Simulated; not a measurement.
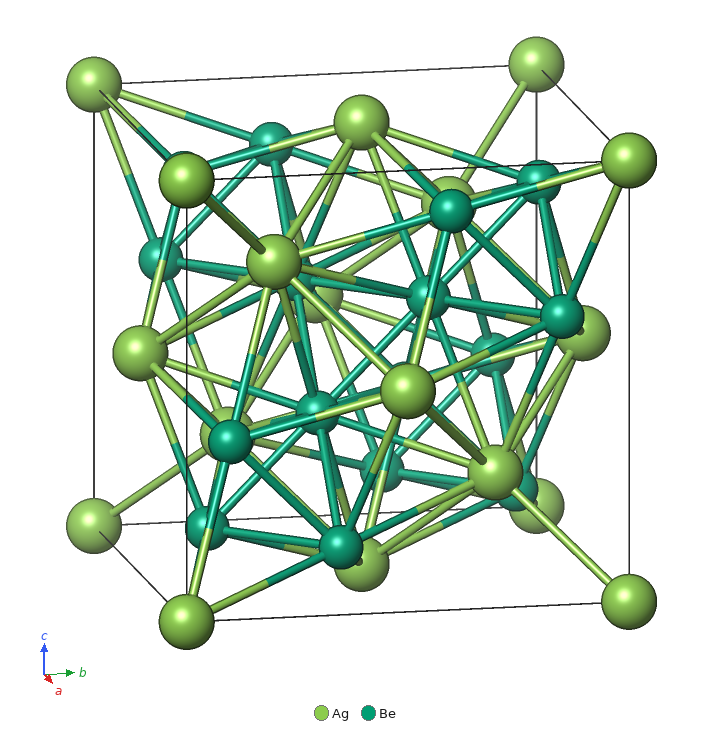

Crystal structure, ball-and-stick style, seen slightly off an axis. One conventional unit cell is outlined, and atoms on its boundary appear in each equivalent place.

Cell constants: a = 6.308 Å, b = 6.308 Å, c = 6.308 Å, α = 90.00°, β = 90.00°, γ = 90.00°.

Bonds are drawn for Ag–Ag up to 2.99 Å, Ag–Be up to 2.93 Å, Be–Be up to 2.34 Å (cut-off distances).

The composition is Be2Ag.

Q: What are the crystal system and the lattice centring?

A: Face-centred cubic.

Q: What space-group symmetry does the structure have?

A: Fd-3m (No. 227), with Ag on 8a and Be on 16d.

Q: Which known structure type is this?

A: Cubic Laves phase (C15, MgCu₂ type).

Q: How is Be coordinated?

A: Six Ag and six Be (about 2.6 Å to Ag, 2.2 Å to Be).

Q: Is the bonded network molecular, chain-like, layered or three-dimensional?

A: The bonds build a three-dimensional framework.

Note that this is a structure as deposited in the Crystallography Open Database, scaled to 100.4 % of the listed volume, and that it hasn't been relaxed. It was run through an electronic-structure code as a DFT input.

At this level of theory the cell isn't at rest (compressed, at 7 GPa), so its distances can differ from those at equilibrium, the more so the softer the solid.

Timing: the run behind this (6 atoms in its input) took 1.8 min (wall time) on one thread (processor not recorded). The program was a development build.
